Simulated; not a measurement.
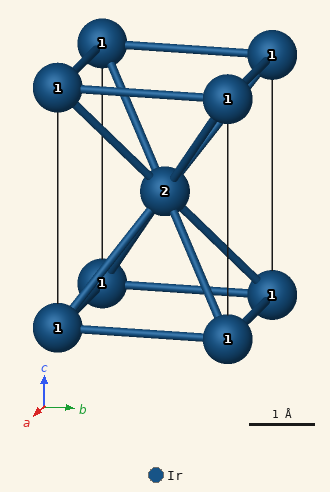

**Figure 1.** The input geometry (ball-and-stick view of the reduced cell, seen slightly off an axis; atoms are numbered from 1 in the order of the input). Near neighbours in the crystal (not all of them lie inside the picture): Ir has 12 Ir at 2.72 Å.

## Single-point calculation of Ir

Ir (I4/mmm, 2 atoms in the cell), computed with DFT, r2SCAN, plane waves, PAW, no spin polarisation.

The structure derives from a Materials Project entry. Figures and captions count atoms from 1; the log counts them from 0 in places.

### Output
```
band count auto-derived: 22 (N_el = 34.0; filled up to band 17; 21 by the electrons, moments and atoms)
Engine: dft, x86_64-unknown-linux-gnu
Pseudopotentials: kind: paw
Pseudopotential: Ir, paw, valence charge 17, recommended cutoff 500 eV (meta_gga), Ir.paw
Functional definition: r2SCAN
  parameter k0 = 0.174
  parameter k1 = 0.065
  parameter a1 = 4.9479
  exchange = r2scan_x(k0 = k0, k1 = k1, a1 = a1)
  correlation = r2scan_c
Crystal: 2 atoms, lattice volume = 28.447 Å³
Basis set: ecut = 500 eV, 699 PW (Γ), exchange–correlation on 120×120×80 points (64 copies of the dense FFT grid, shifted against one another)
Bands: 22, of which v1, the nominal top of the filled ones, is band 17 counted from 1 (16 counted from 0)
Symmetry: 16 space group operations
Space group: I4/mmm (ITA 139), of the structure as read, at distance tolerance 3.1e-5 Å
k-points: 225 of 1458
Non-local potential: Ir, projectors of the file, l = 0: 3, l = 1: 2, l = 2: 2, l = 3: 1
PAW form: soft (Blöchl's): semilocal exchange-correlation on the pseudo side does not see the compensation charge
PAW frozen core: Ir, regenerated for the run's functional (the file was generated under x = pbe(κ = 0.804, μ = 0.2195149727645171), c = pbe(β = 0.06672455060314922))
PAW one-centre angular grid: Ir, 590 points (default); XC on 160 Gauss nodes
Initial density: superposition of atomic densities (neutral atoms: chi_scale 0, normalization atom), corrected by the library's trained network
Initial wavefunctions: pseudopotential atomic-orbital guess
Functional: x = r2scan, c = r2scan; τ floored in thin density (d = 2e-4 eV/Å³)
SCF iter   1: F=—  HF=-23897.509935 eV  |F-HF|=—  |Δ(HF+E_count)|=         —  Δρ=1.11e-2  dr2=1.68e-2  dr2_τ=7.36e-2  ethr=1.77e-3  ⟨swp⟩=4.7  Hψ=19254  notcnv=0
preconditioner: auto → none  [metal: Δε(μ)=0.016 eV  Ē_g=9.931 eV  σ=0.200 eV  W_gap=0.02  n_scr=6 (ndim 8)  ℏωp=29.5 eV  f_vac=0.000  D(μ)=1.86/eV (n_scr^D=20)  sad-step TF]
SCF iter   2: F=—  HF=-23897.563184 eV  |F-HF|=—  |Δ(HF+E_count)|=   5.32e-2  Δρ=6.63e-3  dr2=6.20e-3  dr2_τ=7.46e-4  ethr=4.95e-5  ⟨swp⟩=2.0  Hψ=8740  notcnv=0
SCF iter   3: F=—  HF=-23897.563770 eV  |F-HF|=—  |Δ(HF+E_count)|=   5.86e-4  Δρ=8.10e-4  dr2=1.49e-4  dr2_τ=4.36e-5  ethr=1.82e-5  ⟨swp⟩=2.0  Hψ=7030  notcnv=0
SCF iter   4: F=—  HF=-23897.563769 eV  |F-HF|=—  |Δ(HF+E_count)|=   1.32e-6  Δρ=1.45e-4  dr2=2.94e-6  dr2_τ=1.40e-6  ethr=4.39e-7  ⟨swp⟩=2.0  Hψ=7348  notcnv=0
SCF iter   5: F=—  HF=-23897.563774 eV  |F-HF|=—  |Δ(HF+E_count)|=   5.27e-6  Δρ=4.54e-5  dr2=3.21e-7  dr2_τ=7.47e-8  ethr=8.64e-9  ⟨swp⟩=2.7  Hψ=9208  notcnv=0
SCF iter   6: F=-23897.563775 eV  HF=-23897.563774 eV  |F-HF|=3.68e-8  |Δ(HF+E_count)|=   4.10e-7  Δρ=1.47e-5  dr2=3.79e-8  dr2_τ=2.13e-9  ethr=2.94e-10  ⟨swp⟩=5.0  Hψ=19243  notcnv=0
SCF 1 converged in 6 iterations: F = -23897.563775 eV  dr2 = 3.79e-8
  greatest PAW one-centre occupation: 1.000 electrons in one spin orbital (limit 2), on the Ir atom at site 1 (counted from 0), in its partial waves of l = 0
SCF converged after 6 iterations
Free energy (F): -23897.563775 eV
Harris-Foulkes:  -23897.563774 eV  (|F-HF|=3.68e-8)
Internal energy: -23897.318679 eV  (E = F + TS)
E sigma→0 (E₀):  -23897.441227 eV
Entropy (-TS):   -0.245096 eV (-122.548 meV/atom)
Fermi energy:    25.375585 eV
--- Per-component energies (eV) ---
  E_band       = -206.048304
  E_kinetic    = 1247.076284
  E_local      = -2145.091351  (includes V_loc(G=0)·N_el)
  E_nonlocal   = 147.956451
  E_hartree    = 824.564266
  E_xc         = -510.918998
  E_vxc        = -667.124134  (∫ρ·V_xc dr)
  E_paw        = -18499.442513  (= ΣΔE_a)
  E_vpaw       = -479.420138  (= ΣTr[D̂ρ^β])
  E_aug_tail   = -0.000033  (compensation charges beyond the density's cutoff)
  E_vtau       = 41.418491  (kinetic-family band-sum trace: ∫τ·v_τ [+ j·A + Jᵃ·Aᵃ] dr)
  E_ewald      = -4960.828998
  E_core_change = -0.633787  (= ΣΔE_core)
  E_smearing   = -0.245096  (= −TS)
  E_closure    = 0.000000  (closes the sum)
  Σ components = -23897.563775   (vs F -23897.563775, Δ=0.00e0)
--- Forces (eV/Å), atoms counted from 1 ---
  atom   1  Ir    -0.00000000     0.00000000     0.00000000
  atom   2  Ir     0.00000000     0.00000000     0.00000000
  max |Σ_I F_I| component: 2.37e-30 eV/Å
--- Stress (GPa, compression-positive) ---
        0.307910      -0.000000       0.000000
       -0.000000       0.307912       0.000000
        0.000000       0.000000       1.257606
  P = ⅓ Tr σ = 0.6245 GPa (6.245 kbar)
--- Band table (eV; the first three rows and the last of 225) ---
  k-point 0: bands = ["-69.5036", "-69.4114", "-26.1094", "-25.6737", "-25.6438", "-25.3931", "-25.3564", "-25.3509", "14.2419", "17.4662", "18.0346", "21.2813", "21.5637", "21.5649", "23.9937", "24.1183", "25.0572", "25.9068", "26.8454", "28.9512", "35.6170", "37.7632"]
  k-point 1: bands = ["-69.4952", "-69.4114", "-26.0705", "-25.7168", "-25.6439", "-25.4670", "-25.3833", "-25.3756", "14.7955", "17.8645", "18.4302", "20.9000", "21.8549", "21.8608", "23.5585", "23.5586", "24.3033", "25.2550", "26.8180", "30.6412", "34.6912", "37.4564"]
  k-point 2: bands = ["-69.4824", "-69.4113", "-26.0107", "-25.7793", "-25.6460", "-25.5732", "-25.4244", "-25.4185", "15.6509", "18.4378", "19.0574", "20.3468", "22.1471", "22.2658", "22.3454", "23.0618", "24.3746", "24.5952", "26.8087", "32.2357", "34.1698", "36.8813"]
  k-point 224: bands = ["-69.4347", "-69.4347", "-25.9438", "-25.9438", "-25.6988", "-25.6988", "-25.4650", "-25.4650", "18.8908", "18.8908", "20.3114", "20.3114", "20.7222", "20.7222", "22.8536", "22.8536", "24.0259", "24.0259", "28.3996", "28.3996", "37.5755", "37.5755"]
```

This output came from the following input.

### Input
```yaml
crystal:
  lattice:
    - [3.8492788677, 0.0, -1.0e-10]
    - [0.0, 3.8492788677, 0.0]
    - [-1.9246394338, 0.0, 1.9198889802]
  atoms:
    - { symbol: Ir, position: [0.0, 0.0, 0.0] }
    - { symbol: Ir, position: [0.5, 0.5, 0.0] }
basis:
  ecutwfc: 500
kpoints:
  mp_grid: { grid: [9, 9, 18], shift: [0.5, 0.5, 0.5] }
hamiltonian:
  xc: r2scan
scf:
  occupations: { method: fermi_dirac, width: 0.2 }
output:
  forces: true
  eigenvalues: true
  stress: true
```

Command:
```bash
dft run input.yaml --threads 8 --pin off --max-ram 20480MiB --backend cpu --events-out ev --progress --plain --runs-dir out
```

### Results in brief

```json
{"quantity": "outcome", "value": "converged"}
{"quantity": "space group (tolerance 0.01 Å)", "value": "I4/mmm (139)"}
{"quantity": "electrons treated", "value": "34"}
{"quantity": "free energy", "value": "−23897.5638 eV"}
{"quantity": "Fermi energy", "value": "25.376 eV"}
{"quantity": "gap on the k-point mesh", "value": "none (metallic)"}
{"quantity": "pressure", "value": "0.62 GPa"}
{"quantity": "largest force (length of the vector)", "value": "under 0.001 eV/Å"}
{"quantity": "hardware", "value": "8 threads of Intel Xeon @ 2.70GHz, 189 GiB of memory available, shared host"}
{"quantity": "wall time", "value": "2.5 s (CPU time 14 s)"}
{"quantity": "peak memory", "value": "0.55 GiB"}
```

### Notes

Settings noted for this run: scf.occupations.method set to fermi_dirac (from gaussian); scf.occupations.width set to 0.2 (from 0.1); kpoints.mp_grid.shift set to [0.5, 0.5, 0.5]. These settings are looser than, or depart from, a standard set-up, so the numbers are not reference values for this system. Spin–orbit coupling is left out, which matters for Ir.
